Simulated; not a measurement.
The calculation's input:

```
crystal:
  lattice:
    - [5.7102790035, 0.0, 0.0]
    - [-2.8551395017, 4.9452466797, 0.0]
    - [0.0, 0.0, 20.6624232825]
  atoms:
    - { symbol: Ti, position: [0.3333333333, 0.1666666667, 0.3871762712] }
    - { symbol: Ti, position: [0.3333333333, 0.6666666667, 0.3871762712] }
    - { symbol: Ti, position: [0.8333333333, 0.1666666667, 0.3871762712] }
    - { symbol: Ti, position: [0.8333333333, 0.6666666667, 0.3871762712] }
    - { symbol: Ti, position: [0.6666666667, 0.3333333333, 0.5] }
    - { symbol: Ti, position: [0.6666666667, 0.8333333333, 0.5] }
    - { symbol: Ti, position: [0.1666666667, 0.3333333333, 0.5] }
    - { symbol: Ti, position: [0.1666666667, 0.8333333333, 0.5] }
    - { symbol: Ti, position: [0.0, 0.5, 0.6128237288] }
    - { symbol: Ti, position: [0.0, 0.0, 0.6128237288] }
    - { symbol: Ti, position: [0.5, 0.5, 0.6128237288] }
    - { symbol: Ti, position: [0.5, 0.0, 0.6128237288] }
basis:
  ecutwfc: 420
kpoints:
  mp_grid: { grid: [4, 4, 1] }
hamiltonian:
  xc: pbe
  dispersion: d3bj
scf:
  occupations: { method: gaussian, width: 0.1 }
output:
  forces: true
  eigenvalues: true
  write_density: true
  write_potential: true
  elf: true
  volumetric_format: npy
relax:
  adjacent_minimum: "off"
  f_tol: 0.03
  max_steps: 70
  constraints: [{ sites: [0, 1, 2, 3] }]
efield:
  axis: 3
  dipole_correction: true
  ramp_width: 0.04
```

Command:

```sh
dft run input.yaml --threads 4 --pin off --max-ram 10240MiB --backend cpu --events-out ev --progress --plain --runs-dir out
```

The fields are those of the run's last geometry, not of the input's.

Computed without spin polarisation.

Method: DFT PBE+D3(BJ), scalar-relativistic, plane waves, PAW.

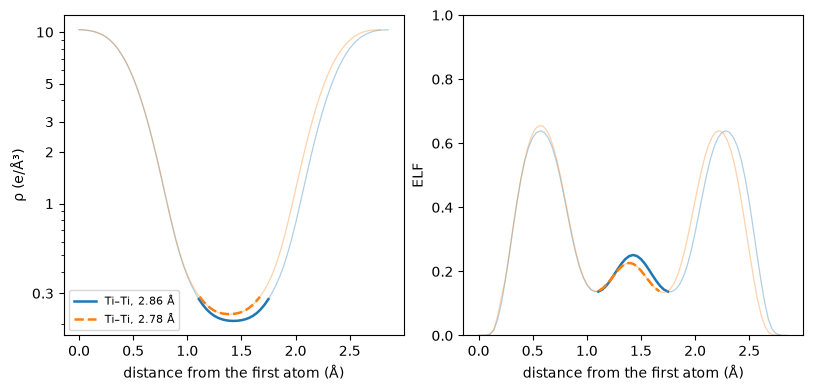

Ti (slab). Valence electron density and ELF along straight lines between neighbouring atoms. Thin, pale parts lie inside the atomic spheres.

The density is the valence pseudo-density of a PAW calculation; it isn't the true density close to the nuclei.

What can be read from the curves?

Answer. Ti–Ti (2.86 Å): ρ is about 0.21 e/Å³ halfway; the ELF is about 0.25 at the midpoint: no localised pair shows between them.
Ti–Ti (2.78 Å): ρ is about 0.23 e/Å³ halfway; the ELF is about 0.25 at the midpoint: no localised pair shows between them.

A run of the PBE+D3(BJ) relaxation behind this (12 atoms in its input) needed 25 s on 4 threads of Arm Neoverse V1, with a peak memory of 1.1 GiB. The host was shared, so the time is rough. The program was a development build.
